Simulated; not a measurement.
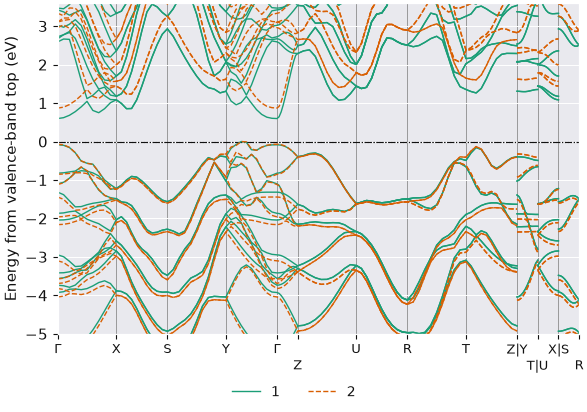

Band structures of GeSe, space group Pnma, 8 atoms in the cell (a = 10.79 Å, b = 3.82 Å, c = 4.38 Å, α = 90.00°, β = 90.00°, γ = 90.00°), by two methods on the same cell. Each is counted from its own valence-band top.

Question: Which curve is which? The methods: r2SCAN, PBEsol.

Answer: 1 is PBEsol; 2 is r2SCAN. PBEsol gives a gap of 0.60 eV along the path and r2SCAN gives a gap of 0.87 eV along the path.

Settings. PBEsol: built-in PAW, no spin polarisation, no spin-orbit coupling, 3×7×6 k mesh, 420 eV cutoff, Fermi-Dirac smearing of 0.05 eV. r2SCAN: built-in PAW, no spin polarisation, no spin-orbit coupling, 3×7×6 k mesh, 500 eV cutoff, Fermi-Dirac smearing of 0.05 eV.

In reduced coordinates of the cell that was run, X is (0, 0.5, 0), S is (0, 0.5, 0.5), Y is (0, 0, 0.5), Z is (0.5, 0, 0), U is (0.5, 0.5, 0), R is (0.5, 0.5, 0.5) and T is (0.5, 0, 0.5). Spin-orbit coupling is left out, which matters for Se and Ge. The PAW data sets were made with another functional. LDA, GGA and most meta-GGA functionals understate gaps.

Wall times with 8 atoms in the input: r2SCAN band structure, 43 s on 4 threads of Intel Xeon at 2.7 GHz; PBEsol band structure, 70 s on 2 threads of Arm Neoverse V1. Each time covers all that its run computed. The hosts were shared, so the times are rough. The program was a development build.
